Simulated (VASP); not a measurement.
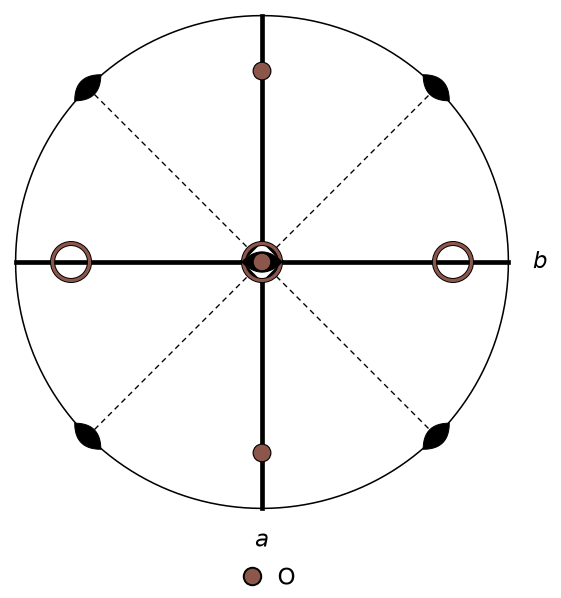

Crystal: ZrO2, a cell listed in the Materials Project, as set up for an electronic-structure calculation. Directions from one zirconium atom at (0, 1/2, 1/4) to its bonded neighbours, in stereographic projection down c (filled: above the plane of the page or in it, open: below). Geometry calculated from the standardised cell; symmetry tolerance 0.002 Å.

Neighbours are counted up to 2.65 Å for O. The symmetry elements of the site are drawn in: heavy lines are mirror planes (a heavy rim: a mirror in the plane of the page); lens, triangle, square and hexagon are 2-, 3-, 4- and 6-fold axes, a lens in an open square is −4, a triangle in an open hexagon −6; thin dashed diameters join the ends of axes that lie in the page; a small open circle marks inversion.

```
Zr O
1.0
     4.01520    0.00000    0.00000
     0.00000    4.01520    0.00000
     0.00000    0.00000   10.69177
Zr O
4 8
Direct
  0.00000 0.50000 0.25000
  0.00000 0.00000 0.00000
  0.50000 0.00000 0.75000
  0.50000 0.50000 0.50000
  0.00000 0.50000 0.04839
  0.00000 0.50000 0.45161
  0.00000 0.00000 0.20161
  0.50000 0.50000 0.29839
  0.50000 0.00000 0.54839
  0.50000 0.00000 0.95161
  0.50000 0.50000 0.70161
  0.00000 0.00000 0.79839
```

Question: How many neighbours are there, and at what angles?

Answer: 6: 4 O at 2.07 Å, 2 O at 2.16 Å. Angles between bonds: 76° (4×), 94° (4×), 104° (4×), 151° (2×), 180° (1×).

Question: What is the site's symmetry in the crystal?

Answer: Point group -42m (D2d), order 8: one −4 axis, two twofold axes, two mirror planes. In I4_1/amd (No. 141, origin choice 1) this is Wyckoff position 4a.

The PBE single point behind this (6 atoms in its input) took 4.6 min on one MPI rank of Intel Xeon Platinum 8488C (Sapphire Rapids). Launch command: `mpirun -np 1 vasp_std > vasp.out`. The host was shared, so the time is rough.
